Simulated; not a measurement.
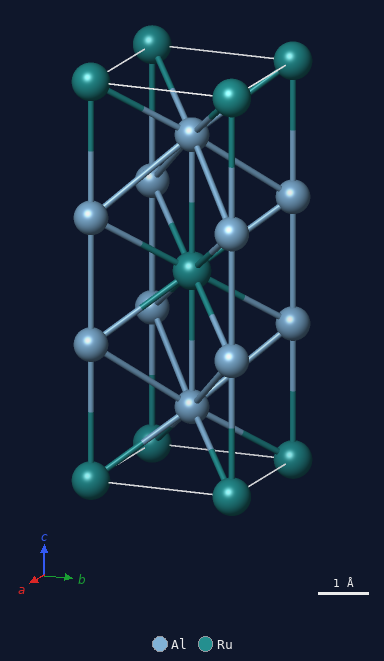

Normal modes of crystalline Al2Ru, space group I4/mmm (No. 139), at the zone centre. The picture is a ball-and-stick view of the conventional cell (2 times the calculation's cell), seen slightly off an axis. Lengths and directions refer to the drawn axes.

These are results of an electronic-structure code, DFT PBEsol, scalar-relativistic, plane waves, PAW, not measurements. (plane-wave cutoff 420 eV; k-point mesh 18 × 18 × 18; occupations fermi dirac; smearing width 0.15 eV; no spin polarisation)

The frequencies depend somewhat on the k-mesh and the smearing.

Q: Which optical modes does it have, at what frequencies, and is it stable there?

A: The calculation's cell holds 3 atoms, so there are 6 optical modes, in 4 levels. The optical modes span A₂u + E_u + E_g + A₁g. No level is unstable.

```
level  symmetry  frequency (cm⁻¹)         activity
    1       A₂u               250  infrared-active
    2       E_u               261  infrared-active
    3       E_g               330     Raman-active
    4       A₁g               443     Raman-active
```

In this calculation the crystal has no gap, so free carriers would screen its infrared response.

The modes drawn as arrows (one member of each degenerate set):

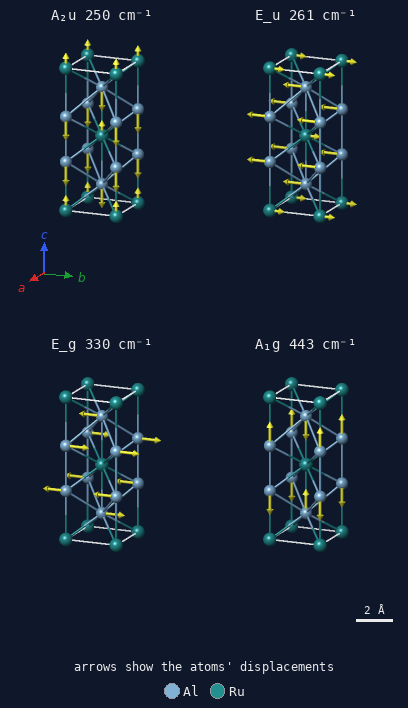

Run time: a run of the PBEsol phonon calculation behind this took 4.3 min (wall time) on one thread of Arm Neoverse V2, with a peak memory of 1.7 GiB. The command was `dft run input.yaml --threads 1 --pin off --max-ram 3072MiB --backend cpu --events-out ev --progress --plain --runs-dir out`. The host was shared with other jobs. The program was a development build.
